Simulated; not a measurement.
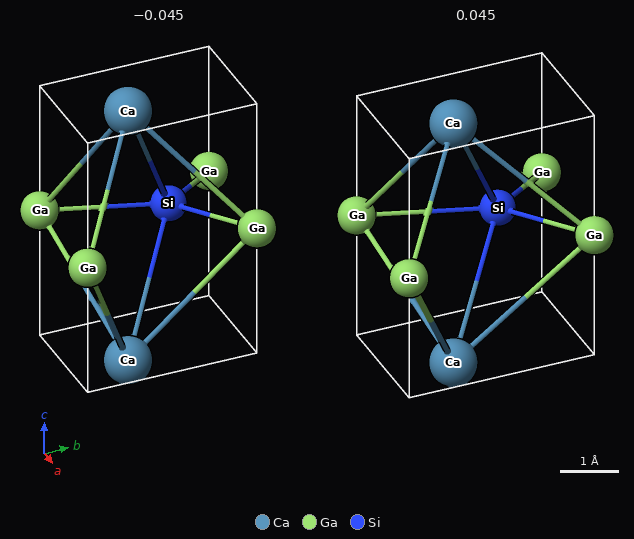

A crystal of CaGaSi (set up in P-6m2), under biaxial strain in the a–b plane (c relaxed, atoms fixed by symmetry), with energies (extrapolated to zero smearing) counted from the relaxed crystal, which is the row at zero. The picture shows the first and the last member. The picture is a ball-and-stick view of the cell of the calculation, seen slightly off an axis.

Computed with an electronic-structure code: DFT PBE, scalar-relativistic, plane waves, PAW. (plane-wave cutoff 420 eV; k-point mesh 12 × 12 × 10; occupations gaussian; smearing width 0.1 eV; no spin polarisation; force threshold 0.008 eV/Å)

| strain | energy (meV/atom) | a (Å) | c (Å) |
| --- | --- | --- | --- |
| −0.045 | 59.53 | 3.963 | 4.475 |
| −0.03 | 25.34 | 4.025 | 4.441 |
| −0.015 | 6.21 | 4.087 | 4.401 |
| 0.0 | 0.00 | 4.149 | 4.365 |
| 0.015 | 5.43 | 4.212 | 4.337 |
| 0.03 | ? | ? | ? |
| 0.045 | 43.62 | 4.336 | 4.292 |

Q: Estimate the missing row from the others, and compare with the calculation.

A: A parabola through three neighbouring rows (0.0, 0.015, 0.045) gives, with Lagrange weights, (−0.3333)(0.00) + (1.0000)(5.43) + (0.3333)(43.62) = 19.97 meV/atom. The calculation gives 20.33 meV/atom (a = 4.274 Å, c = 4.312 Å). The estimate is 0.36 meV/atom too low. From the first member to the last: Ga–Si 2.288 → 2.503 Å, Ca–Ga 3.200 → 3.297 Å, Ca–Si 3.200 → 3.297 Å.

The whole series:

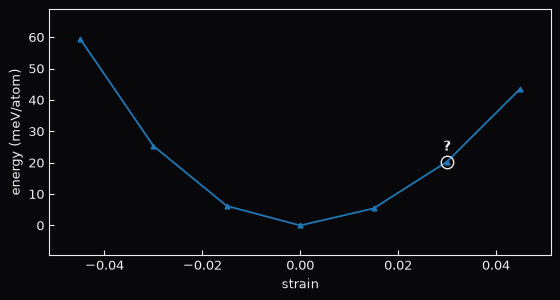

Wall time of the runs with 3 atoms in the input, where recorded: PBE single point, 9.4 s; PBE cell relaxation (6 runs), 27 to 35 s each. They ran on one thread (processor not recorded). This isn't a like-for-like benchmark. The program was a development build.
